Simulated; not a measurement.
System: Te18As11 (cell with a defect).

Input file:

```
crystal:
  lattice:
    - [7.0709225405, 6.038150885, -0.0630632503]
    - [7.0709225405, -6.038150885, -0.0630632503]
    - [0.9545624239, 0.0, -9.6951203661]
  atoms:
    - { symbol: Te, position: [0.0293794659, 0.0293794659, 0.7144853018] }
    - { symbol: Te, position: [0.6960461326, 0.3627127993, 0.7144853018], spin: 0.2 }
    - { symbol: Te, position: [0.3627127993, 0.6960461326, 0.7144853018], spin: 0.2 }
    - { symbol: Te, position: [0.9706205341, 0.9706205341, 0.2855146982] }
    - { symbol: Te, position: [0.6372872007, 0.3039538674, 0.2855146982] }
    - { symbol: Te, position: [0.3039538674, 0.6372872007, 0.2855146982] }
    - { symbol: Te, position: [0.781652741, 0.781652741, 0.6592863656], spin: 0.2 }
    - { symbol: Te, position: [0.4483194076, 0.1149860743, 0.6592863656] }
    - { symbol: Te, position: [0.1149860743, 0.4483194076, 0.6592863656] }
    - { symbol: Te, position: [0.218347259, 0.218347259, 0.3407136344] }
    - { symbol: Te, position: [0.8850139257, 0.5516805924, 0.3407136344], spin: 0.2 }
    - { symbol: Te, position: [0.5516805924, 0.8850139257, 0.3407136344], spin: 0.2 }
    - { symbol: Te, position: [0.3766068207, 0.3766068207, 0.961898579] }
    - { symbol: Te, position: [0.0432734873, 0.709940154, 0.961898579] }
    - { symbol: Te, position: [0.709940154, 0.0432734873, 0.961898579] }
    - { symbol: Te, position: [0.6233931793, 0.6233931793, 0.038101421] }
    - { symbol: Te, position: [0.290059846, 0.9567265127, 0.038101421] }
    - { symbol: Te, position: [0.9567265127, 0.290059846, 0.038101421] }
    - { symbol: As, position: [0.2004828047, 0.2004828047, 0.8584854519] }
    - { symbol: As, position: [0.8671494714, 0.5338161381, 0.8584854519] }
    - { symbol: As, position: [0.5338161381, 0.8671494714, 0.8584854519] }
    - { symbol: As, position: [0.7995171953, 0.7995171953, 0.1415145481] }
    - { symbol: As, position: [0.4661838619, 0.1328505286, 0.1415145481] }
    - { symbol: As, position: [0.1328505286, 0.4661838619, 0.1415145481] }
    - { symbol: As, position: [0.2821114103, 0.948778077, 0.5521830224] }
    - { symbol: As, position: [0.948778077, 0.2821114103, 0.5521830224] }
    - { symbol: As, position: [0.3845552563, 0.3845552563, 0.4478169776] }
    - { symbol: As, position: [0.051221923, 0.7178885897, 0.4478169776] }
    - { symbol: As, position: [0.7178885897, 0.051221923, 0.4478169776] }
  host:
    lattice:
      - [7.0709225405, -2.0127169617, -0.0630632503]
      - [7.0709225405, 2.0127169617, -0.0630632503]
      - [-0.9545624239, 0.0, 9.6951203661]
    atoms:
      - { symbol: Te, position: [0.0293794659, 0.0293794659, 0.2855146982] }
      - { symbol: Te, position: [0.9706205341, 0.9706205341, 0.7144853018] }
      - { symbol: Te, position: [0.781652741, 0.781652741, 0.3407136344] }
      - { symbol: Te, position: [0.218347259, 0.218347259, 0.6592863656] }
      - { symbol: Te, position: [0.3766068207, 0.3766068207, 0.038101421] }
      - { symbol: Te, position: [0.6233931793, 0.6233931793, 0.961898579] }
      - { symbol: As, position: [0.2004828047, 0.2004828047, 0.1415145481] }
      - { symbol: As, position: [0.7995171953, 0.7995171953, 0.8584854519] }
      - { symbol: As, position: [0.6154447437, 0.6154447437, 0.4478169776] }
      - { symbol: As, position: [0.3845552563, 0.3845552563, 0.5521830224] }
basis:
  ecutwfc: 420
  xc_grid: 2
kpoints:
  mp_grid: { grid: [2, 2, 2], shift: [0.5, 0.5, 0.5] }
hamiltonian:
  xc: pbesol
scf:
  occupations: { method: gaussian, width: 0.02 }
output:
  forces: true
  stress: false
  eigenvalues: true
  populations: true
  charged_corrections: { defect_position: [0.61544474, 0.61544474, 0.55218302] }
  write_density: true
  write_potential: true
  elf: true
  volumetric_format: npy
magnetization:
  spin_polarized: true
relax:
  adjacent_minimum: "off"
  f_tol: 0.025
  max_steps: 45
```

Run with:

```sh
dft run input.yaml --threads 4 --pin off --max-ram 10240MiB --backend cpu --events-out ev --progress --plain --runs-dir out
```

The fields are those of the run's last geometry, not of the input's.

The SCF solution may not be the lowest one; the program warned that a starting moment wasn't kept; spin-polarised, but the moments vanished.

Level of theory: DFT PBEsol, scalar-relativistic, plane waves, PAW.

### Predict the valence pseudo-density and electron localisation function between the atoms.

Te–As (2.65 Å): ρ at the midpoint is about 0.48 e/Å³; the ELF peaks at about 0.70 between the atoms.
Te–Te (2.85 Å): the density is about 0.4 e/Å³ at the midpoint; the ELF peaks at about 0.65 between the atoms.
Te–As (2.80 Å): ρ at the midpoint is about 0.38 e/Å³; the ELF peaks at about 0.65 between the atoms.

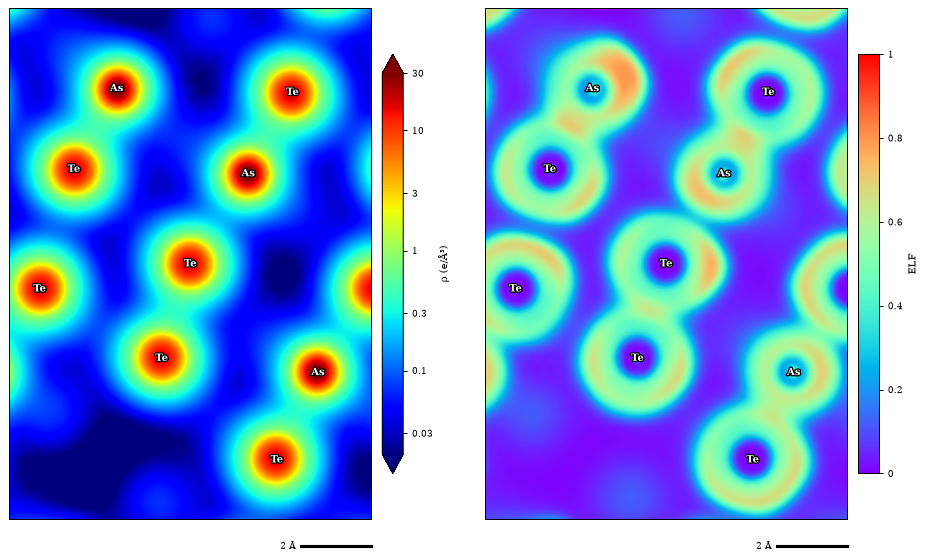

Computed valence pseudo-density and electron localisation function on the (11̄0) plane of the calculation cell, in this order. 

In a PAW calculation such maps are meaningful between the atoms, not at the nuclei.

Time and hardware: the PBEsol relaxation behind this (29 atoms in its input) took 25 min on 4 threads of Arm Neoverse V2, with a peak memory of 4.3 GiB. The machine was shared, so the time is rough. The program was a development build.
